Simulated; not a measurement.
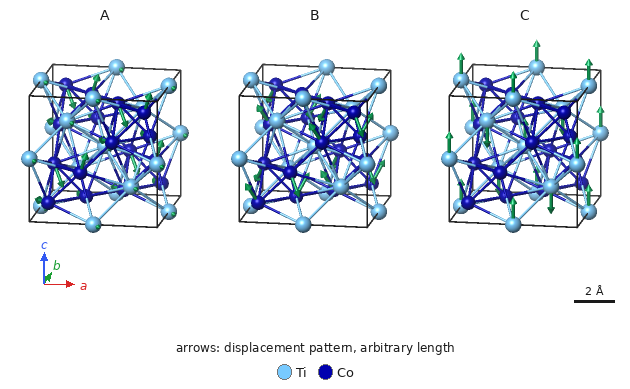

Modes of a crystal of TiCo₂, space group Fd-3m (No. 227), at the zone centre (one member of each degenerate set). The green arrows give the relative displacements of the atoms. A ball-and-stick model of the conventional cell (4 times the calculation's cell), seen slightly off an axis. Lengths and directions refer to the drawn axes.

Computed with DFT PBEsol, scalar-relativistic, plane waves, PAW.

The frequencies depend somewhat on the k-mesh and the smearing.

**Give the symmetry species and the selection rules of each.**

A is T₁u, infrared-active by symmetry (303 cm⁻¹). B is E_u, silent by symmetry (neither infrared- nor Raman-active) (207 cm⁻¹). C is T₂g, Raman-active by symmetry (239 cm⁻¹). The crystal has a centre of inversion, so no mode is both. In a metal the free carriers screen the infrared response.

Limits of the set-up: an element that often carries a moment was run without spin polarisation.

A run of the PBEsol phonon calculation behind this needed 2.8 min (wall time) on 2 threads of virtual AMD Turin (Zen 5), with a peak memory of 3.7 GiB. The host was shared with other jobs. The program was a development build.
